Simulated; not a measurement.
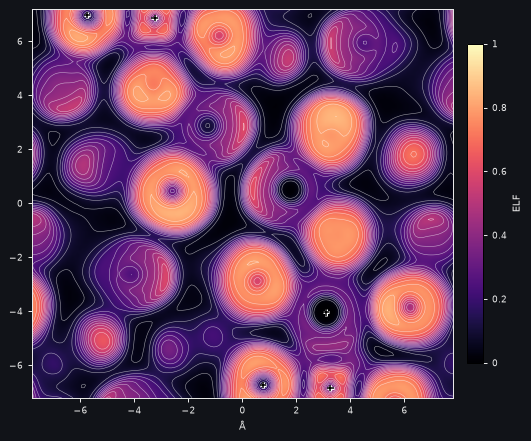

The ELF on a plane through atoms (crosses mark nuclei in the plane).

The calculation used DFT PBE, scalar-relativistic, plane waves, PAW.

Candidates:
A. Sn15IrSe16 (cell with a defect), a = 9.13 Å, b = 9.57 Å, c = 11.78 Å, α = 90.00°, β = 90.00°, γ = 118.50°. Spin-polarised.
B. HfO2, a = 3.53 Å, b = 3.60 Å, c = 5.14 Å, α = 89.50°, β = 88.86°, γ = 88.89°. Space group P1; a structure from a database of computed crystals, not necessarily the ambient phase; changed on purpose from its base cell (all atoms moved at random (sigma 0.03 A a component), cell strained at random (sigma 0.03)); not relaxed (largest force 1.1 eV/Å); computed pressure about 13 GPa in this cell.

**Which candidate gave the map?**

Candidate A: Sn15IrSe16 on the (111) plane of the calculation cell, which holds Ir, Sn and Se. Ir–Se (2.50 Å): the ELF is about 0.45 at the midpoint.

Timing: of two timed runs behind this (inputs of 6 to 32 atoms), the shorter needed 8.8 s of wall time and the longer 16 min, on 2 to 4 threads of Intel Xeon 6975P-C (Granite Rapids) or Intel Xeon Platinum 8488C (Sapphire Rapids). The hosts were shared, so the times are rough. The program was a development build.
